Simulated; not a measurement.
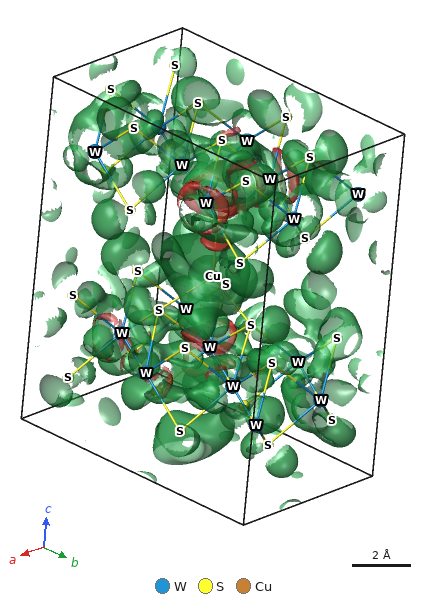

Figure 1: Interstitial Cu in WS2 (48-site supercell, charge +1 at the neutral defect's positions). Change of density from the neutral defect, for each electron removed, positive where density is lost: green surfaces at +0.002 and red ones at −0.002 1/Å³, in the supercell (defect at the centre) seen at an oblique angle (the regions close to the nuclei are left out). Cores are masked to 1.0 Å (W), 0.7 Å (S) and 0.9 Å (Cu).

Host space group R3m; k mesh 2×1×1, Gaussian smearing of 0.05 eV; spin-polarised; the charge is compensated by a uniform background, with no correction for the cell's size. The Cu atom has relaxed 0.7 Å away from where it was put; distances are from its end position. Periodic copies of the defect are only 6.3 Å apart, so its states may overlap. The defect started at one place with small seeded moments; other sites and spin states weren't tried.

Theory: DFT PBE, scalar-relativistic, plane waves, PAW.

In a PAW calculation such maps are meaningful between the atoms, not at the nuclei.

> Does the defect hold the charge?

The map is the change of the whole density, so it holds the host's screening as well as the carrier: under 10 % of it stands above the even share that like atoms far from the site hold, and about 10 % lies on the five atoms within 2.3 Å of the site, out of 49.
- Shares are sums over atomic cells sized by the Bader volumes.
- Neither charge state keeps a moment in this calculation; in the one with an odd electron count both spins share partly filled bands, which isn't shown to be the ground state.
- The neutral cell has no gap at its Fermi level: its highest electrons sit in a partly filled band, so moments needn't be whole; PBE's narrow gaps, its spreading of carriers and the small cell can add to this.

Run times: 5.2 min (charged defect), 12 s (perfect supercell) and 5.5 min (neutral defect), on 4 threads of Arm Neoverse N1 (shared host).
